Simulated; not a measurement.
**Si: density, localisation and related maps**

Input

```
crystal:
  lattice:
    - [0.0, 2.7169171026, 2.7169171026]
    - [2.7169171026, 0.0, 2.7169171026]
    - [2.7169171026, 2.7169171026, 0.0]
  atoms:
    - { symbol: Si, position: [0.75, 0.75, 0.75] }
    - { symbol: Si, position: [0.5, 0.5, 0.5] }
basis:
  ecutwfc: 420
kpoints:
  mp_grid: { grid: [12, 12, 12] }
hamiltonian:
  xc: pbesol
scf:
  occupations: { method: gaussian, width: 0.02 }
output:
  forces: true
  stress: true
  eigenvalues: true
  write_density: true
  write_potential: true
  elf: true
  volumetric_format: npy
relax:
  adjacent_minimum: "off"
  f_tol: 0.005
  max_steps: 80
  cell: { stress_tol: 0.05 }
```

Launched as:

```sh
dft run input.yaml --threads 4 --pin off --max-ram 8192MiB --backend cpu --events-out ev --progress --plain --runs-dir out
```

Below, planes, directions and counts refer to the conventional cell (a = 5.43 Å, b = 5.43 Å, c = 5.43 Å, α = 90.00°, β = 90.00°, γ = 90.00°).

The fields are those of the relaxed geometry.

Space group Fd-3m; a cell that goes back to a database of computed crystals (as listed there, or changed since), not necessarily the ambient phase.

Method: DFT PBEsol, scalar-relativistic, plane waves, PAW.

In a PAW calculation such maps are meaningful between the atoms, not at the nuclei.

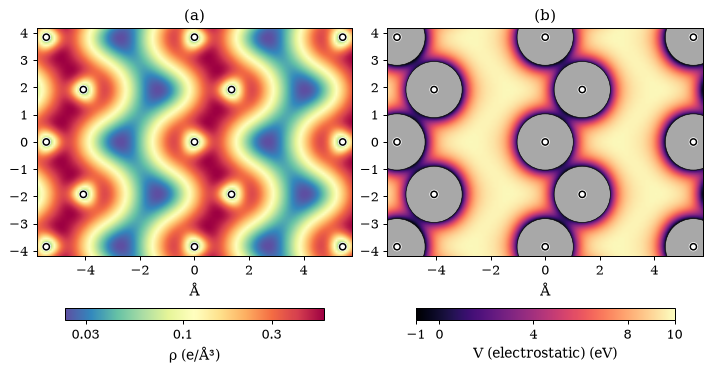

Figure 1. (a) valence charge density (pseudo); (b) electrostatic potential energy of an electron on the (011) plane of the conventional cell. Circles mark the nuclei in the plane (Si). Grey discs cover the atomic cores in the potential map.

Question: Interpret the plot.

Answer: The section cuts through Si sites. Si–Si (2.35 Å): ρ is about 0.56 e/Å³ halfway. Between the atoms the lowest density in this plane is 0.02 e/Å³. Outside the cores the potential energy rises away from the atoms and is highest about 2.4 Å from the nearest atoms; its zero is arbitrary.

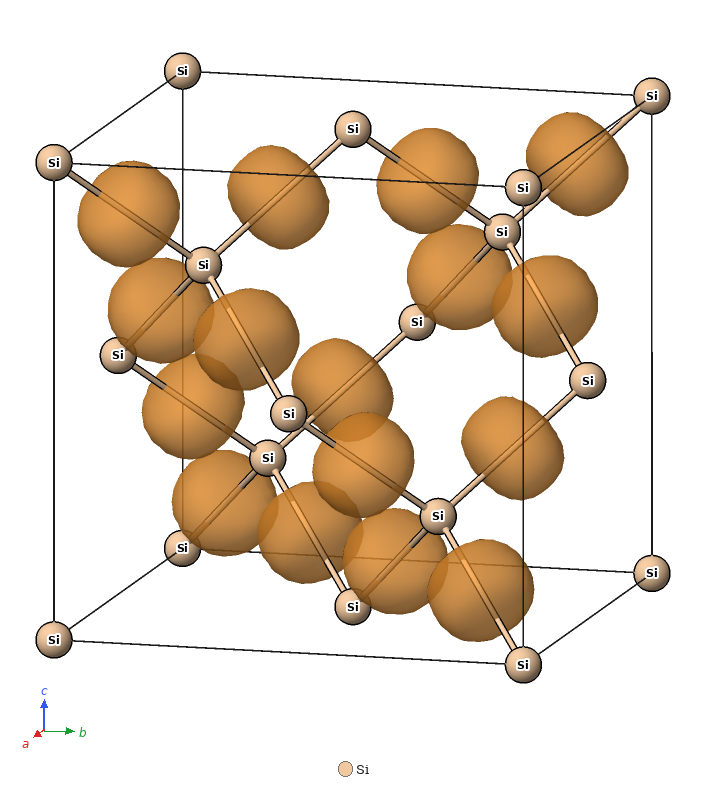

Figure 2. Isosurface of the electron localisation function at 0.85 (orange), seen slightly off an axis. Core shells and regions of very low density are left out. Sticks mark near contacts.

Question: Where are the electrons localised?

Answer: The ELF exceeds this value in 16 regions between bonded Si–Si atoms (shared pairs), counted in one cell of 8 atoms. Any copies at cell faces, edges or corners count once. Along the contacts the grid gives the following. Si–Si (2.35 Å): the ELF peaks at about 0.95 between the atoms, as expected for a covalent bond.

Question: Does the calculation give a band gap?

Answer: It is gapped, with a Kohn–Sham gap of 0.46 eV at the computed k-points, an upper bound to the gap of this method.

Time and hardware: the PBEsol cell relaxation behind this (2 atoms in its input) took 5.4 s on 4 threads of Intel Xeon at 2.1 GHz (Emerald Rapids), with a peak memory of 0.35 GiB. The host was shared, and the program was a development build.
